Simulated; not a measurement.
System: GaHO$_{2}$.

Space group Pmn2_1; the calculation finds a residual pressure of about 8 GPa at this fixed cell. The cell comes from a database of computed structures, not from a measurement.

```xyz
8
Lattice="2.9647 0.0000 0.0000 0.0000 4.3336 0.0000 0.0000 0.0000 4.9001" Properties=species:S:1:pos:R:3 pbc="T T T"
Ga    1.4823    0.9740    2.4562
Ga    0.0000    3.3596    0.0061
H     1.4823    1.3220    0.0919
H     0.0000    3.0115    2.5419
O     0.0000    2.1883    3.1510
O     1.4823    2.1453    0.7010
O     0.0000    4.2954    1.7163
O     1.4823    0.0381    4.1663
```

These are results of DFT PBE, scalar-relativistic, plane waves, PAW, not measurements.

Predict the deformation density (crystal less neutral atoms): where will charge gather?

Answer. H–O (1.02 Å): Δρ is +0.51 e/Å³ at the midpoint (inside or at the edge of a masked core, so read it with care).
- Ga–O (1.94 Å): Δρ is +0.07 e/Å³ at the midpoint (close to a masked core, so read it with care).
- Ga–Ga (2.96 Å): Δρ is −0.03 e/Å³ at the midpoint.
- Over the whole cell, outside the masked cores, the largest gain lies at the edge of the masked cores of H and O, and the largest loss lies at the edge of the masked core of Ga.
- In all about 0.24 e an atom is rearranged against the free atoms.
- Bader charges: Ga +1.92, H +0.61 and O −1.27 e.

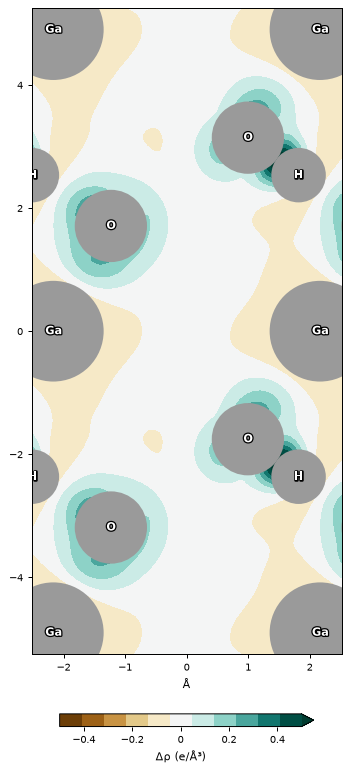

Computed deformation density: a map on the (100) plane of the conventional cell, with grey discs over the atomic cores.

Cores are masked to 0.8 Å (Ga), 0.4 Å (H) and 0.6 Å (O).

In a PAW calculation such maps are meaningful between the atoms, not at the nuclei.

Run time: the run behind this (8 atoms in its input) took 95 s of wall time on one thread of Arm Neoverse V2, with a peak memory of 0.44 GiB. The command was `dft run input.yaml --threads 1 --pin off --max-ram 3072MiB --backend cpu --events-out ev --progress --plain --runs-dir out`. The host was shared, so the time is rough. The program was a development build.
